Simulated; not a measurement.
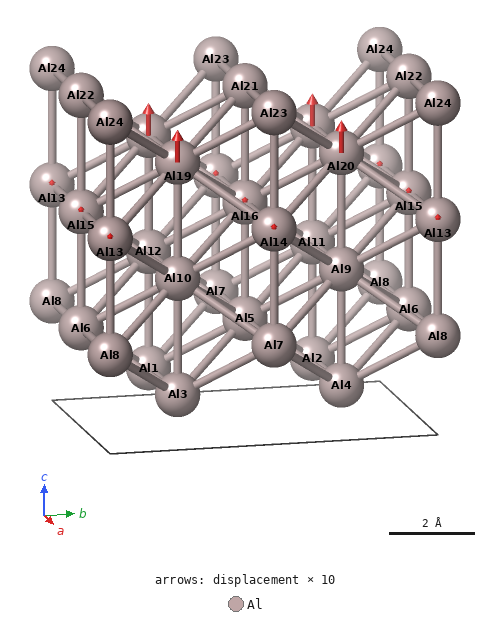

A constrained relaxation of a slab of composition Al (cut from the Fm-3m phase). The starting structure is drawn; red arrows show the displacements, 10 times their true length.

A ball-and-stick model of the cell of the calculation, outlined in the plane, without the vacuum, seen slightly off an axis.

Case: clean slab, lower half held. The slab is the (1 1 0) face of Al. 12 atoms are held fixed.

Theory: DFT PBE+D3(BJ), scalar-relativistic, plane waves, PAW.

The input:
```yaml
crystal:
  lattice:
    - [5.6324246419, 0.0, 0.0]
    - [0.0, 7.9654513176, 0.0]
    - [0.0, 0.0, 24.0405308024]
  atoms:
    - { symbol: Al, position: [0.25, 0.25, 0.3535695642] }
    - { symbol: Al, position: [0.25, 0.75, 0.3535695642] }
    - { symbol: Al, position: [0.75, 0.25, 0.3535695642] }
    - { symbol: Al, position: [0.75, 0.75, 0.3535695642] }
    - { symbol: Al, position: [0.5, 0.5, 0.4121417385] }
    - { symbol: Al, position: [0.5, 0.0, 0.4121417385] }
    - { symbol: Al, position: [0.0, 0.5, 0.4121417385] }
    - { symbol: Al, position: [0.0, 0.0, 0.4121417385] }
    - { symbol: Al, position: [0.75, 0.75, 0.4707139128] }
    - { symbol: Al, position: [0.75, 0.25, 0.4707139128] }
    - { symbol: Al, position: [0.25, 0.75, 0.4707139128] }
    - { symbol: Al, position: [0.25, 0.25, 0.4707139128] }
    - { symbol: Al, position: [0.0, 0.0, 0.5292860872] }
    - { symbol: Al, position: [0.0, 0.5, 0.5292860872] }
    - { symbol: Al, position: [0.5, 0.0, 0.5292860872] }
    - { symbol: Al, position: [0.5, 0.5, 0.5292860872] }
    - { symbol: Al, position: [0.25, 0.25, 0.5878582615] }
    - { symbol: Al, position: [0.25, 0.75, 0.5878582615] }
    - { symbol: Al, position: [0.75, 0.25, 0.5878582615] }
    - { symbol: Al, position: [0.75, 0.75, 0.5878582615] }
    - { symbol: Al, position: [0.5, 0.5, 0.6464304358] }
    - { symbol: Al, position: [0.5, 0.0, 0.6464304358] }
    - { symbol: Al, position: [0.0, 0.5, 0.6464304358] }
    - { symbol: Al, position: [0.0, 0.0, 0.6464304358] }
basis:
  ecutwfc: 420
kpoints:
  mp_grid: { grid: [5, 4, 1] }
hamiltonian:
  xc: pbe
  dispersion: d3bj
scf:
  occupations: { method: gaussian, width: 0.1 }
output:
  forces: true
  eigenvalues: true
  write_density: true
  write_potential: true
  elf: true
  volumetric_format: npy
relax:
  adjacent_minimum: "off"
  f_tol: 0.03
  max_steps: 70
  constraints: [{ sites: [0, 1, 2, 3, 4, 5, 6, 7, 8, 9, 10, 11] }]
efield:
  axis: 3
  dipole_correction: true
  ramp_width: 0.04
```

Command:
```bash
dft run input.yaml --threads 4 --pin off --max-ram 10240MiB --backend cpu --events-out ev --progress --plain --runs-dir out
```

### What happened in the run?

After 2 geometry steps the energy has fallen by 39.6 meV per cell of the calculation. Largest force component left free by the constraints: 0.26 eV/Å at the start, 0.0014 eV/Å at the end. The largest moves, 0.079 Å, are those of Al17, Al18, Al19 and Al20. Al19 goes along the normal (+c). The cell stays as it was. Among the contacts that change: Al10–Al19 2.816 → 2.895 Å, Al17–Al21 2.816 → 2.777 Å, Al13–Al17 2.816 → 2.850 Å, Al13–Al24 2.816 → 2.802 Å.

Cost: a run of the PBE+D3(BJ) relaxation behind this (24 atoms in its input) took 33 s of wall time on 4 threads of Intel Xeon Platinum 8488C (Sapphire Rapids), with a peak memory of 1.8 GiB. The host was shared, so the time is rough. The program was a development build.
